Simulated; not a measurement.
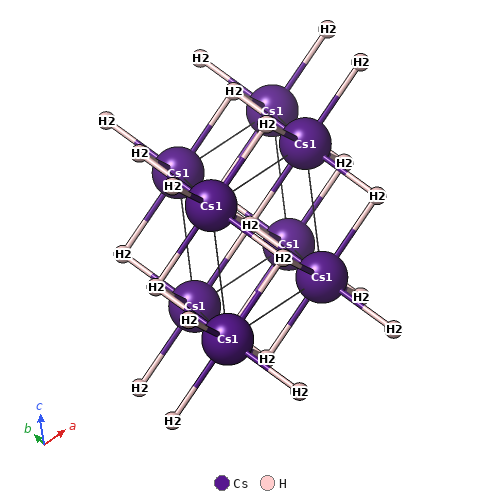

The system is CsH (Fm-3m, No. 225; 2 atoms in the cell); the picture shows the reference structure. 
- The cell is strained homogeneously, by one strain along x and y and another along z, with fractional coordinates fixed (x, y and z along the cube axes).
- The first coordinate is: strain along x and y; the second: strain along z.
- Grid: 5 × 5 points. At 2 points there is no value.
- Points are written as (first, second).
- All energies are given in meV/atom relative to the lowest grid point.
- The reference cell is the one listed in the database, not relaxed at this level.
- Computed with an electronic-structure code, DFT r2SCAN, scalar-relativistic, plane waves, PAW. Settings: cutoff 500 eV, k-mesh 6×6×6, gaussian smearing 0.05 eV, no spin polarisation.

Its coordinates:

```xyz
2
Lattice="0.0000 3.1880 3.1880 3.1880 0.0000 3.1880 3.1880 3.1880 0.0000" Properties=species:S:1:pos:R:3 pbc="T T T"
Cs    0.0000    0.0000    0.0000
H     3.1880    3.1880    3.1880
```

Range: strain along x and y from −8 to 8 %; strain along z from −8 to 8 %.

Predict the map.

The lowest grid point is at (0 %, 0 %). It is the only kind of minimum in the scanned range. The highest grid point, (−8 %, −8 %), lies 72.1 meV/atom above the lowest. Round the minimum the two coordinates are weakly coupled (coupling 0.13 in units of the two stiffnesses). The gap on the k-mesh is 2.7 eV at the lowest point and runs from 2.3 to 2.8 eV over the map.

| strain along z ↓, strain along x and y → | −8 | −4 | 0 | 4 | 8 |
| --- | --- | --- | --- | --- | --- |
| 8 | 53.6 | 19.2 | 11.6 | 22.2 | 44.8 |
| 4 | 47.8 | 12.3 | 3.3 | – | 33.1 |
| 0 | 46.7 | 10.3 | 0.0 | 7.4 | 26.3 |
| −4 | 53.4 | 16.2 | 4.8 | – | 27.7 |
| −8 | 72.1 | 34.7 | 22.2 | 26.6 | 41.8 |

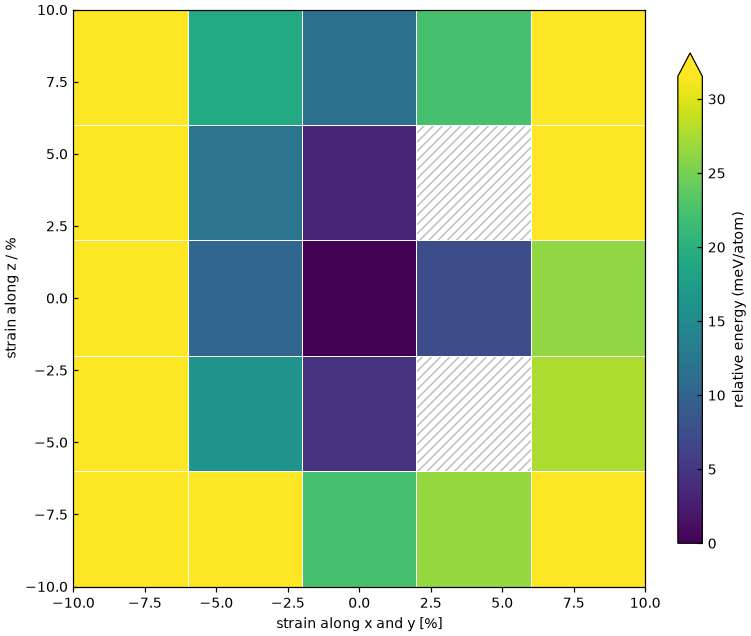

Drawn: one coloured cell a grid point, one colour for all values above the top of the scale, hatched blanks where no value was computed.
